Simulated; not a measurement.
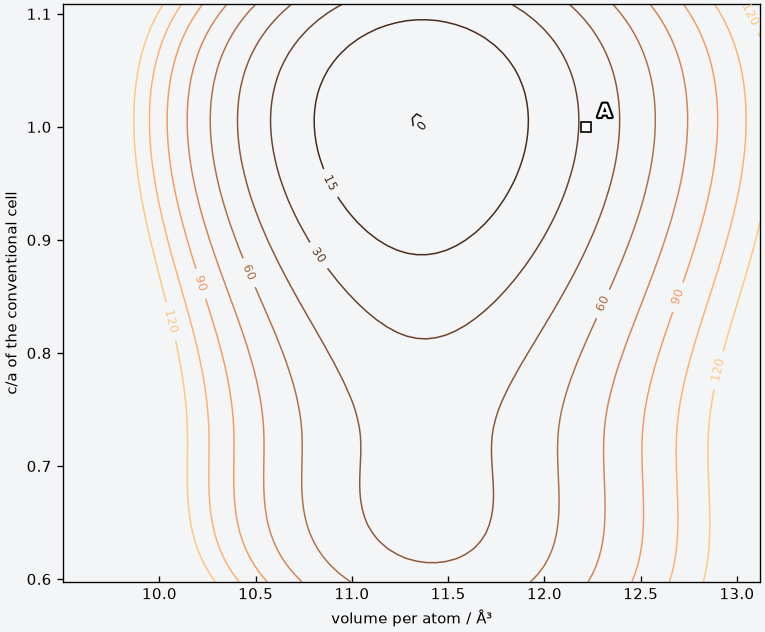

Cu (Fm-3m, No. 225; 1 atom in the cell). 
- The energy is mapped over volume and the cell's shape.
- First axis: volume per atom. Second axis: c/a of the conventional cell.
- Nothing is relaxed (symmetry fixes all fractional coordinates).
- The scan uses a 5 × 7 grid.
- Points are written as (first, second).
- Energies: meV/atom, counted from the lowest grid point.
- Method: DFT PBEsol, scalar-relativistic, plane waves, PAW. Settings: cutoff 520 eV, k-mesh 24×24×24, gaussian smearing 0.15 eV, no spin polarisation.

Drawn: contour lines labelled in meV/atom (none above 120), the point A. Between grid points the surface is interpolated.

Question: Which way does the force act at A, and how strong is it?

Answer: A, at (12.22 Å³, 1.000), is not a stationary point. The computed force is 67 meV/atom for each Å³ towards smaller values of volume per atom and nearly zero along c/a of the conventional cell.

PAW datasets: the set soft_1.

The run behind this took 14 min of wall time on one thread of Arm Neoverse N1. Command: `dft run input.yaml --threads 1 --pin off --max-ram 2048MiB --backend cpu --events-out ev --progress --plain --runs-dir out`. The host was shared, and the program was a development build.
